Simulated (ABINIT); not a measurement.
## Electronic-structure run of Ta (part 4 of 4)

The same run, continued: Ta (Im-3m, 1 atom in the cell); Kohn-Sham DFT of a periodic cell, BP86, spin-orbit coupling, JTH PAW PBE v2.0, no spin polarisation (ABINIT 10.8.3); cutoff 517.02 eV, 11×11×11 k-mesh, fermi-dirac of 0.05 eV. The structure derives from an entry of the Crystallography Open Database.

Geometry of the input (Å; fractional positions):
```
-1.6513  1.6513  1.6513
1.6513  -1.6513  1.6513
1.6513  1.6513  -1.6513
Ta 0.0000  0.0000  0.0000
```

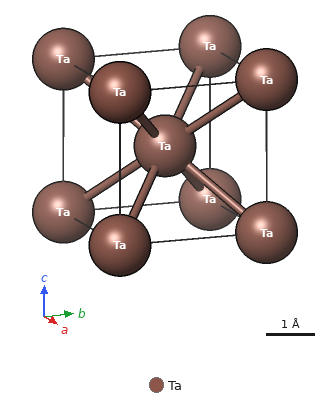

Fig. 1: The structure as given in the input (ball-and-stick view of the cell 2 times as large as that of the calculation, set on its symmetry axes, seen slightly off an axis).

### Log, continued
```
  6.1062E-01  6.1062E-01  8.8641E-01  8.8641E-01  8.8641E-01  8.8641E-01
  9.4425E-01  9.4425E-01  1.3397E+00  1.3444E+00

--- !ResultsGS
iteration_state: {dtset: 2, }
comment   : Summary of ground state results
lattice_vectors:
- [ -3.1204670,   3.1204670,   3.1204670, ]
- [  3.1204670,  -3.1204670,   3.1204670, ]
- [  3.1204670,   3.1204670,  -3.1204670, ]
lattice_lengths: [   5.40481,    5.40481,    5.40481, ]
lattice_angles: [109.471, 109.471, 109.471, ] # degrees, (23, 13, 12)
lattice_volume:   1.2153987E+02
convergence: {deltae:  0.000E+00, res2:  0.000E+00, residm:  9.950E-12, diffor:  0.000E+00, }
etotal    :  -5.90786265E+01
entropy   :   0.00000000E+00
fermie    :   3.68315094E-02
cartesian_stress_tensor: null
pressure_GPa: null
xred      :
- [  0.0000E+00,   0.0000E+00,   0.0000E+00, Ta]
cartesian_forces: null
force_length_stats: {min: null, max: null, mean: null, }
...

 Integrated electronic density in atomic spheres:
 ------------------------------------------------
 Atom  Sphere_radius  Integrated_density
    1        2.41973         10.69176474

================================================================================

 ----iterations are completed or convergence reached----

 Mean square residual over all n,k,spin=   42.277E-13; max=  99.501E-13
 reduced coordinates (array xred) for    1 atoms
       0.000000000000      0.000000000000      0.000000000000

 cartesian coordinates (angstrom) at end:
    1      0.00000000000000     0.00000000000000     0.00000000000000
 length scales=  5.404807313149  5.404807313149  5.404807313149 bohr
              =  2.860100857500  2.860100857500  2.860100857500 angstroms
 Eigenvalues (   eV  ) for nkpt=  30  k points:
 kpt#   1, nband= 34, wtk=  1.00000, kpt=  0.0000  0.0000  0.0000 (reduced coord)
 -66.19509  -66.19509  -37.60415  -37.60415  -29.52915  -29.52915  -29.52915  -29.52915
  -6.84066   -6.84066    1.54405    1.54405    1.54405    1.54405    1.96623    1.96623
   5.01256    5.01256    5.01256    5.01256   16.11668   16.11668   16.11668   16.11668
  16.11668   16.11668   27.14166   27.14166   27.14167   27.14167   27.93974   27.93974
  30.32140   30.32140
 kpt#   2, nband= 34, wtk=  1.00000, kpt=  0.0714 -0.0714  0.0714 (reduced coord)
 -66.18387  -66.18387  -37.63844  -37.63844  -29.61767  -29.61767  -29.57668  -29.57668
  -6.38596   -6.38596    1.48569    1.48569    1.62448    1.62448    2.04240    2.04240
   4.29659    4.29659    5.26065    5.26065   16.88903   16.88903   16.89523   16.89523
  16.92950   16.92950   23.01675   23.01675   27.77660   27.77660   28.06941   28.06941
  29.77047   29.77049
 kpt#   3, nband= 34, wtk=  1.00000, kpt=  0.1429 -0.1429  0.1429 (reduced coord)
 -66.15314  -66.15314  -37.73019  -37.73019  -29.83974  -29.83974  -29.71097  -29.71097
  -5.13836   -5.13836    1.45469    1.45469    1.69873    1.69873    2.43710    2.43710
   2.84974    2.84974    5.85069    5.85069   18.53126   18.53126   18.61529   18.61529
  18.98530   18.98530   19.04775   19.04775   26.15841   26.15841   27.86498   27.86498
  29.77139   29.77177
 kpt#   4, nband= 34, wtk=  1.00000, kpt=  0.2143 -0.2143  0.2143 (reduced coord)
 -66.11057  -66.11057  -37.85189  -37.85189  -30.10033  -30.10033  -29.90758  -29.90758
  -3.44792   -3.44792    0.84643    0.84643    1.71487    1.71487    2.11897    2.11897
   3.59037    3.59037    6.16810    6.16810   15.92348   15.92348   20.36811   20.36811
  20.75172   20.75172   21.30286   21.30286   24.46733   24.46733   25.70292   25.70292
  33.15943   33.52712
 kpt#   5, nband= 34, wtk=  1.00000, kpt=  0.2857 -0.2857  0.2857 (reduced coord)
 -66.06593  -66.06593  -37.97194  -37.97194  -30.31565  -30.31565  -30.12867  -30.12867
  -2.01427   -2.01427   -0.66522   -0.66522    2.44860    2.44860    2.94638    2.94638
   4.85261    4.85261    5.86718    5.86718   16.15636   16.15636   18.27814   18.27814
  19.46341   19.46341   21.91512   21.91512   27.27865   27.27865   27.83256   27.83257
  28.86727   28.86766
 kpt#   6, nband= 34, wtk=  1.00000, kpt=  0.3571 -0.3571  0.3571 (reduced coord)
 -66.02811  -66.02811  -38.06686  -38.06686  -30.44805  -30.44805  -30.32987  -30.32987
  -1.82198   -1.82198   -1.80840   -1.80840    3.73688    3.73688    4.36252    4.36252
   6.21885    6.21885    6.53167    6.53167   14.74418   14.74418   15.97987   15.97987
  18.07627   18.07627   23.07336   23.07336   24.58168   24.58168   28.34992   28.34999
  31.47211   31.57663
 kpt#   7, nband= 34, wtk=  1.00000, kpt=  0.4286 -0.4286  0.4286 (reduced coord)
 -66.00330  -66.00330  -38.12556  -38.12556  -30.50610  -30.50610  -30.46994  -30.46994
  -2.53775   -2.53775   -2.44347   -2.44347    5.61198    5.61198    6.28405    6.28405
   7.37753    7.37753    8.40175    8.40175   11.54750   11.54750   12.61870   12.61870
  18.01189   18.01189   23.39543   23.39543   23.84345   23.84345   26.43471   26.43471
  35.08475   35.13197
 kpt#   8, nband= 34, wtk=  1.00000, kpt=  0.5000 -0.5000  0.5000 (reduced coord)
 -65.99472  -65.99472  -38.14518  -38.14518  -30.52006  -30.52006  -30.52006  -30.52006
  -2.77933   -2.77933   -2.77933   -2.77933    7.58133    7.58133    7.58133    7.58133
   8.19991    8.19991    8.38915    8.38915   10.46801   10.46801   10.46801   10.46801
  16.61568   16.61568   24.12039   24.12039   24.12039   24.12039   25.69440   25.69440
  36.45503   36.58357
 kpt#   9, nband= 34, wtk=  1.00000, kpt=  0.4000 -0.4000  0.5000 (reduced coord)
 -66.00292  -66.00292  -38.12668  -38.12668  -30.52857  -30.52857  -30.45066  -30.45066
  -2.52855   -2.52855   -2.45420   -2.45420    5.34436    5.34436    6.02057    6.02057
   7.88604    7.88604    9.45244    9.45244   10.87819   10.87819   12.01472   12.01472
  18.30822   18.30822   23.41666   23.41666   23.70018   23.70018   26.42778   26.42778
  34.48050   34.50280
 kpt#  10, nband= 34, wtk=  1.00000, kpt=  0.3000 -0.3000  0.5000 (reduced coord)
 -66.02434  -66.02434  -38.07923  -38.07923  -30.54753  -30.54753  -30.26433  -30.26433
  -2.00617   -2.00617   -1.51904   -1.51904    2.95821    2.95821    3.55237    3.55237
   8.08817    8.08817    9.36868    9.36868   11.54388   11.54388   14.16517   14.16517
  20.15701   20.15701   22.24995   22.24995   24.12629   24.12629   28.20931   28.20931
  31.12253   31.12258
 kpt#  11, nband= 34, wtk=  1.00000, kpt=  0.2000 -0.2000  0.5000 (reduced coord)
 -66.05071  -66.05071  -38.02250  -38.02250  -30.56431  -30.56431  -30.02406  -30.02406
  -2.13076   -2.13076   -0.08702   -0.08702    1.14145    1.14145    2.75689    2.75689
   8.28065    8.28065    8.56345    8.56345   12.09732   12.09732   15.96270   15.96270
  17.74959   17.74959   21.92696   21.92696   28.05772   28.05772   28.81460   28.81460
  29.12749   29.12749
 kpt#  12, nband= 34, wtk=  1.00000, kpt=  0.1000 -0.1000  0.5000 (reduced coord)
 -66.07197  -66.07197  -37.97828  -37.97828  -30.57238  -30.57238  -29.82081  -29.82081
  -2.95765   -2.95765   -0.12360   -0.12360    1.61554    1.61554    3.93524    3.93524
   6.91768    6.91768    8.65994    8.65994   12.50841   12.50841   14.59283   14.59283
  17.35004   17.35004   22.74742   22.74742   27.71703   27.71703   28.08591   28.08592
  31.00993   31.01262
 kpt#  13, nband= 34, wtk=  1.00000, kpt=  0.0000  0.0000  0.5000 (reduced coord)
 -66.08007  -66.08007  -37.96175  -37.96175  -30.57414  -30.57414  -29.74090  -29.74090
  -3.34737   -3.34737   -0.56275   -0.56275    2.71565    2.71565    4.83101    4.83101
   5.86270    5.86270    8.76080    8.76080   12.69529   12.69529   13.04260   13.04260
  17.86119   17.86119   23.53980   23.53980   27.18400   27.18401   27.77094   27.77107
  30.72173   31.14264
 kpt#  14, nband= 34, wtk=  1.00000, kpt=  0.0000  0.0000  0.4000 (reduced coord)
 -66.09115  -66.09115  -37.92693  -37.92693  -30.48398  -30.48398  -29.72181  -29.72181
  -3.38828   -3.38828   -0.39214   -0.39214    1.77890    1.77890    4.88406    4.88406
   5.69412    5.69412    7.57370    7.57370   13.54524   13.54524   13.98356   13.98356
  19.53039   19.53039   24.52800   24.52800   25.30255   25.30255   26.85161   26.85161
  27.13340   27.13340
 kpt#  15, nband= 34, wtk=  1.00000, kpt=  0.0000  0.0000  0.3000 (reduced coord)
 -66.12006  -66.12006  -37.83645  -37.83645  -30.23923  -30.23923  -29.67073  -29.67073
  -3.94288   -3.94288    0.08606    0.08606    0.87540    0.87540    4.55930    4.55930
   5.18596    5.18596    5.54241    5.54241   15.32962   15.32962   16.46562   16.46562
  21.97887   21.97887   22.86639   22.86639   23.70823   23.70823   25.04809   25.04809
  27.43145   27.43145
 kpt#  16, nband= 34, wtk=  1.00000, kpt=  0.0000  0.0000  0.2000 (reduced coord)
 -66.15560  -66.15560  -37.72594  -37.72594  -29.91759  -29.91759  -29.60535  -29.60535
  -5.23457   -5.23457    0.75561    0.75561    1.12967    1.12967    3.40719    3.40719
   4.29494    4.29494    5.11739    5.11739   16.76209   16.76209   18.48352   18.48352
  18.98881   18.98881   22.20801   22.20801   23.49624   23.49624   26.65554   26.65554
  29.64786   29.64786
 kpt#  17, nband= 34, wtk=  1.00000, kpt=  0.0000  0.0000  0.1000 (reduced coord)
 -66.18420  -66.18420  -37.63765  -37.63765  -29.63984  -29.63984  -29.55055  -29.55055
  -6.39811   -6.39811    1.35040    1.35040    1.55883    1.55883    2.20500    2.20500
   4.61437    4.61437    5.02042    5.02042   16.48428   16.48428   16.88584   16.88584
  17.19393   17.19393   24.16699   24.16699   25.47413   25.47413   28.68153   28.68153
  29.79663   29.79663
 kpt#  18, nband= 34, wtk=  1.00000, kpt=  0.0000  0.0000  0.0000 (reduced coord)
 -66.19509  -66.19509  -37.60415  -37.60415  -29.52915  -29.52915  -29.52915  -29.52915
  -6.84066   -6.84066    1.54405    1.54405    1.54405    1.54405    1.96623    1.96623
   5.01256    5.01256    5.01256    5.01256   16.11668   16.11668   16.11668   16.11668
  16.11668   16.11668   27.14166   27.14166   27.14167   27.14167   27.93974   27.93974
  30.32140   30.32140
 kpt#  19, nband= 34, wtk=  1.00000, kpt=  0.0417  0.0417  0.0417 (reduced coord)
 -66.18380  -66.18380  -37.63897  -37.63897  -29.64844  -29.64844  -29.54680  -29.54680
  -6.38061   -6.38061    1.34442    1.34442    1.47452    1.47452    2.29033    2.29033
   4.76956    4.76956    4.87255    4.87255   16.40202   16.40202   17.07721   17.07721
  17.12883   17.12883   24.61455   24.61455   25.32570   25.32570   27.16826   27.16826
  31.62043   31.62081
 kpt#  20, nband= 34, wtk=  1.00000, kpt=  0.0833  0.0833  0.0833 (reduced coord)
 -66.15465  -66.15465  -37.72958  -37.72958  -29.93150  -29.93150  -29.60460  -29.60460
  -5.14901   -5.14901    0.73444    0.73444    0.75079    0.75079    3.82614    3.82614
   4.61433    4.61433    4.91182    4.91182   17.25784   17.25784   18.11972   18.11972
  18.46270   18.46270   22.46499   22.46499   24.31604   24.31604   24.60471   24.60471
  31.48298   31.48301
 kpt#  21, nband= 34, wtk=  1.00000, kpt=  0.1250  0.1250  0.1250 (reduced coord)
 -66.11941  -66.11941  -37.83964  -37.83964  -30.22360  -30.22360  -29.71183  -29.71183
  -3.46804   -3.46804   -0.06563   -0.06563    0.02990    0.02990    4.89541    4.89541
   5.21176    5.21176    6.41103    6.41103   16.71107   16.71107   17.59292   17.59292
  17.94520   17.94520   18.68355   18.68355   27.54500   27.54500   27.76858   27.76858
  28.34516   28.34522
 kpt#  22, nband= 34, wtk=  1.00000, kpt=  0.1667  0.1667  0.1667 (reduced coord)
 -66.09076  -66.09076  -37.92738  -37.92738  -30.39889  -30.39889  -29.87025  -29.87025
  -1.68949   -1.68949   -0.53930   -0.53930   -0.36081   -0.36081    5.36949    5.36949
   5.69911    5.69911    9.36906    9.36906   12.81823   12.81823   15.70200   15.70200
  16.19492   16.19492   20.67796   20.67796   26.84521   26.84521   29.72329   29.72345
  29.74687   29.74695
 kpt#  23, nband= 34, wtk=  1.00000, kpt=  0.2083  0.2083  0.2083 (reduced coord)
 -66.07574  -66.07574  -37.97097  -37.97097  -30.40375  -30.40375  -30.06434  -30.06434
  -0.74110   -0.74110   -0.32705   -0.32705   -0.15706   -0.15706    5.78821    5.78821
   6.00659    6.00659    9.32816    9.32816   12.01064   12.01064   14.60980   14.60980
  15.06057   15.06057   23.23891   23.23891   27.41924   27.41925   27.97615   27.97615
  28.03548   28.03548
 kpt#  24, nband= 34, wtk=  1.00000, kpt=  0.2500  0.2500  0.2500 (reduced coord)
 -66.07247  -66.07247  -37.97975  -37.97975  -30.26208  -30.26208  -30.26208  -30.26208
  -0.56867   -0.56867   -0.00922   -0.00922   -0.00922   -0.00922    6.03266    6.03266
   6.03266    6.03266    8.08009    8.08009   13.66765   13.66765   14.05487   14.05487
  14.05487   14.05487   26.36253   26.36253   26.36253   26.36253   26.36256   26.36259
  29.57359   29.59100
 kpt#  25, nband= 34, wtk=  1.00000, kpt=  0.2917  0.1250  0.2917 (reduced coord)
 -66.07225  -66.07225  -37.98022  -37.98022  -30.42672  -30.42672  -30.07474  -30.07474
  -1.14338   -1.14338   -0.05929   -0.05929    0.28695    0.28695    5.74256    5.74256
   6.00942    6.00942    8.74234    8.74234   13.16873   13.16873   13.24196   13.24196
  15.84313   15.84313   24.41399   24.41399   24.53443   24.53443   29.66532   29.71791
  29.91573   29.93038
 kpt#  26, nband= 34, wtk=  1.00000, kpt=  0.3333  0.0000  0.3333 (reduced coord)
 -66.06564  -66.06564  -37.99431  -37.99431  -30.53163  -30.53163  -29.98031  -29.98031
  -1.44992   -1.44992   -0.13458   -0.13458    0.17962    0.17962    5.30474    5.30474
   5.71121    5.71121    9.69550    9.69550   13.02243   13.02243   13.08500   13.08500
  18.49959   18.49959   22.55714   22.55714   22.79672   22.79672   31.52232   31.59844
  31.66372   31.68051
 kpt#  27, nband= 34, wtk=  1.00000, kpt=  0.3750 -0.1250  0.3750 (reduced coord)
 -66.04843  -66.04843  -38.02976  -38.02976  -30.57080  -30.57080  -30.05676  -30.05676
  -0.77017   -0.77017   -0.55658   -0.55658   -0.50510   -0.50510    5.25089    5.25089
   5.63662    5.63662   10.43159   10.43159   12.88509   12.88509   13.17114   13.17114
  21.56618   21.56618   21.69043   21.69043   21.89537   21.89537   29.51137   29.51138
  32.28906   32.29194
 kpt#  28, nband= 34, wtk=  1.00000, kpt=  0.4167 -0.2500  0.4167 (reduced coord)
 -66.02438  -66.02438  -38.08004  -38.08004  -30.56083  -30.56083  -30.25379  -30.25379
  -1.71866   -1.71866   -1.61530   -1.61530    1.73962    1.73962    5.86104    5.86104
   6.12408    6.12408   10.85831   10.85831   12.03406   12.03406   12.50629   12.50629
  21.86121   21.86121   22.24747   22.24747   22.37871   22.37871   28.45994   28.45994
  30.12975   30.12975
 kpt#  29, nband= 34, wtk=  1.00000, kpt=  0.4583 -0.3750  0.4583 (reduced coord)
 -66.00317  -66.00317  -38.12618  -38.12618  -30.53352  -30.53352  -30.44393  -30.44393
  -2.49117   -2.49117   -2.46387   -2.46387    4.92030    4.92030    6.99194    6.99194
   7.02298    7.02298    9.97036    9.97036   11.24294   11.24294   11.33040   11.33040
  18.46857   18.46857   23.49122   23.49122   23.54073   23.54073   26.46476   26.46476
  33.90437   33.90442
 kpt#  30, nband= 34, wtk=  1.00000, kpt=  0.5000 -0.5000  0.5000 (reduced coord)
 -65.99472  -65.99472  -38.14518  -38.14518  -30.52006  -30.52006  -30.52006  -30.52006
  -2.77933   -2.77933   -2.77933   -2.77933    7.58133    7.58133    7.58133    7.58133
   8.19991    8.19991    8.38915    8.38915   10.46801   10.46801   10.46801   10.46801
  16.61568   16.61568   24.12039   24.12039   24.12039   24.12039   25.69440   25.69440
  36.45503   36.58357

== END DATASET(S) ==============================================================
================================================================================

 -outvars: echo values of variables after computation  --------
            acell      5.4048073131E+00  5.4048073131E+00  5.4048073131E+00 Bohr
           etotal1    -5.9078626512E+01
            fcart1    -0.0000000000E+00 -0.0000000000E+00 -0.0000000000E+00
            rprim     -5.7735026920E-01  5.7735026920E-01  5.7735026920E-01
                       5.7735026920E-01 -5.7735026920E-01  5.7735026920E-01
                       5.7735026920E-01  5.7735026920E-01 -5.7735026920E-01
           strten1    -7.0699101088E-05 -7.0699101088E-05 -7.0699101088E-05
                       0.0000000000E+00  0.0000000000E+00  0.0000000000E+00
 Calculation completed.
```

### Key numbers

| quantity | value |
| --- | --- |
| outcome | converged |
| space group (tolerance 0.01 Å) | Im-3m (229) |
| electrons treated | 13 |
| free energy | −1607.6113 eV |
| Fermi energy | 1.002 eV |
| gap on the k-point mesh | none (metallic) |
| pressure | 2.08 GPa |
| largest force (length of the vector) | under 0.001 eV/Å |
| hardware | 1 thread of Arm Neoverse V2, 24 GiB of memory available, shared host |
| wall time | 54 s |
| peak memory | 0.12 GiB |
